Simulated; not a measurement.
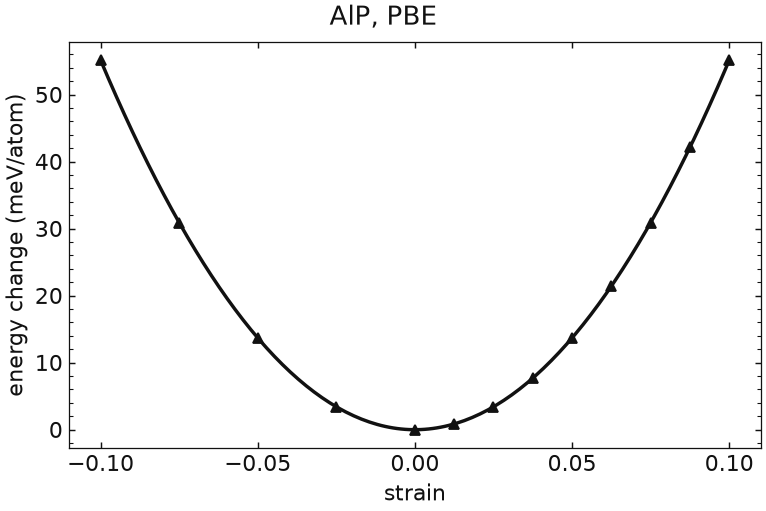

Plotted: energy change against strain for AlP, space group F-43m (No. 216).

The given structure:
```yaml
crystal:
  lattice:
    - [0.00000, 2.75340, 2.75340]
    - [2.75340, 0.00000, 2.75340]
    - [2.75340, 2.75340, 0.00000]
  atoms:
    - { symbol: Al, position: [0.00000, 0.00000, 0.00000] }
    - { symbol: P, position: [0.75000, 0.75000, 0.75000] }
```

How it was computed, with an electronic-structure code: homogeneous strain of a crystal along one Voigt pattern with engineering shear, fractional coordinates fixed, by plane-wave density functional theory with PAW datasets, free energies less that of the undisturbed cell; scalar-relativistic. Level: PBE, no spin polarisation.

- wave cutoff: 420 eV
- k mesh: 8×8×8
- occupations: Gaussian
- smearing width: 0.05 eV
- k shift: (0, 0, 0) (mesh steps)
- start: relaxed
- strain pattern: (0, 0, 0, 0, 0, 1) (xx yy zz yz xz xy with engineering shear)

The points at strain −0.075, −0.025, 0.05 and 0.1 follow from computed ones by symmetry.

Q: Is the starting structure at a minimum along this coordinate?

A: Yes: the energy rises on both sides of the starting structure, which is therefore a minimum along this path.

Q: Which elastic constant follows from the slope of the stress, and how large is it?

A: The slope of stress against strain at the start, which at zero pressure is the clamped-ion constant C66, is 83.9 GPa.

Timing: 9 of the runs behind this (PBE single point; inputs of 2 atoms) took 1.4 to 4 s of wall time each (median 2.9 s), on one thread of Arm Neoverse V2. Launch command: `dft run input.yaml --threads 1 --pin off --max-ram 2560MiB --backend cpu --events-out ev --progress --plain --runs-dir out`. The hosts were shared, and the program was a development build.
